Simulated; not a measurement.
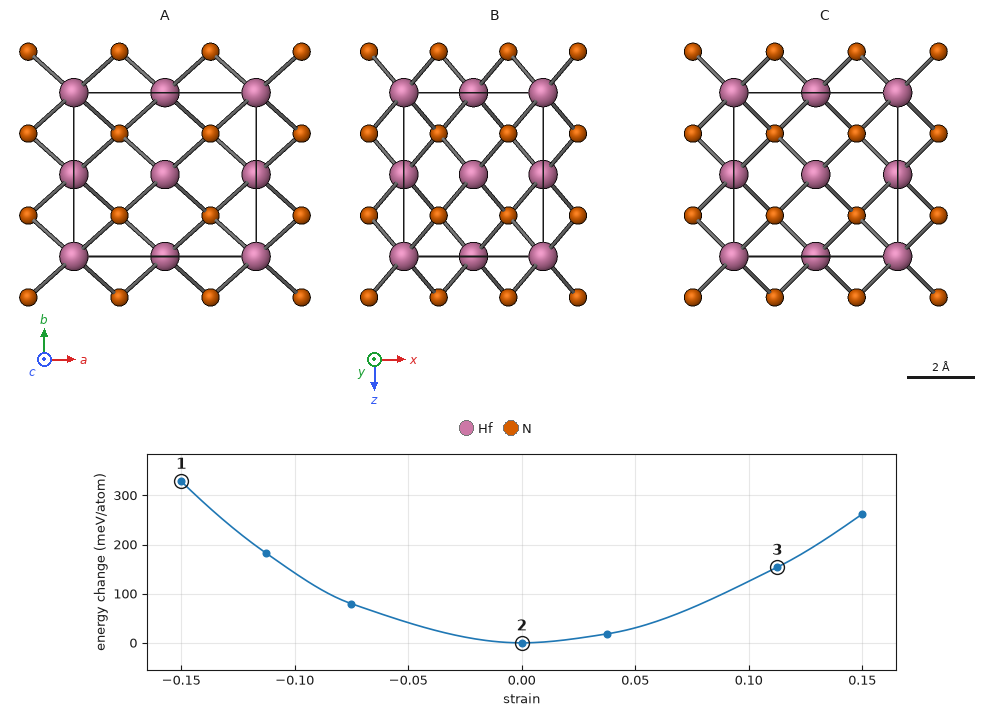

A scan of a crystal of HfN (F-43m): the cell is strained along x alone, with the atoms kept at their fractional coordinates. x, y and z are the Cartesian axes of the input. The frames are shuffled; the numbered points of the plot belong to them. The picture is a ball-and-stick view of the conventional cell (4 times the calculation's cell), seen along the c axis. Lengths and directions refer to the drawn axes.

All numbers below come from an electronic-structure code, DFT PBE, scalar-relativistic, plane waves, PAW. Settings: plane-wave cutoff 420 eV; k-point mesh 22 × 22 × 22; occupations gaussian; smearing width 0.15 eV; no spin polarisation. Energies (free energies at the smearing named) are counted from the relaxed crystal.

Q: Match the frames to the points.

A: Point 1 is frame B (the strain −0.15, 329 meV/atom); 2 is frame C (the strain 0.00, 0 meV/atom); 3 is frame A (the strain 0.1125, 154 meV/atom). The lowest computed point lies at the strain 0.00 (0 meV/atom). At the ends of the scan the energy is 329 meV/atom (−0.15) and 262 meV/atom (0.15). The distortion takes the space group from F-43m to I-4m2. At the strain −0.15 the cell of the drawing goes a 4.915 → 4.178 Å.

Timing: 7 of the runs behind this (PBE single point; inputs of 2 atoms) took 13 to 58 s of wall time each (median 33 s), on one thread of Arm Neoverse V2. Launch command: `dft run input.yaml --threads 1 --pin off --max-ram 2560MiB --backend cpu --events-out ev --progress --plain --runs-dir out`. The hosts were shared, so the times are rough. The program was a development build.
